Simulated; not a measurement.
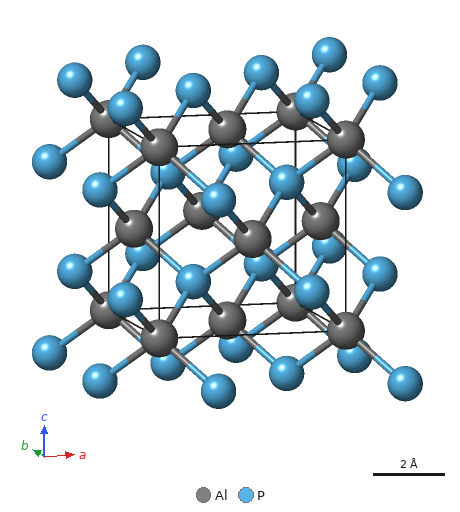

The starting point is a symmetric starting cell of AlP. A ball-and-stick model of the conventional cell (4 times the calculation's cell), seen slightly off an axis. Lengths and directions refer to the drawn axes.

These are results of DFT r2SCAN, scalar-relativistic, plane waves, PAW, not measurements. (plane-wave cutoff 500 eV; k-point mesh 8 × 8 × 8; occupations gaussian; smearing width 0.02 eV; no spin polarisation)

Change: All lengths are scaled by +3.9 % (volume +12.1 %), the atoms keeping their fractional coordinates. No relaxation follows. The starting cell wasn't computed here and needn't be at equilibrium, so the pressure needn't be due to the change alone.

Q: Predict the response.

A: Among the bonded contacts that change: Al–P 2.360 → 2.452 Å. The space group stays F-43m (No. 216). The pressure is −7.3 GPa (not all of it need come from the change, since the unchanged cell can be under pressure at this level too). All forces vanish by symmetry.

Drawn alike, the variant:

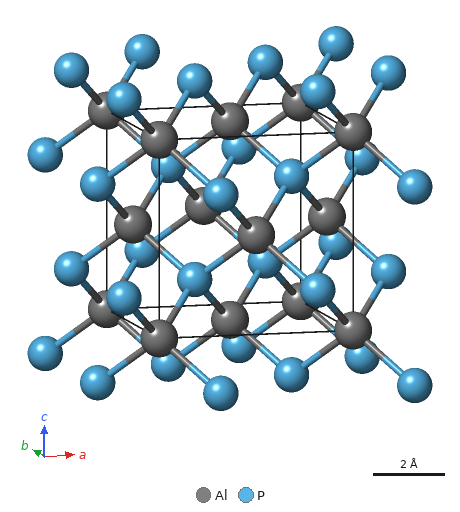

The r2SCAN single point behind this (2 atoms in its input) took 2.6 s of wall time on one thread (processor not recorded). The program was a development build.
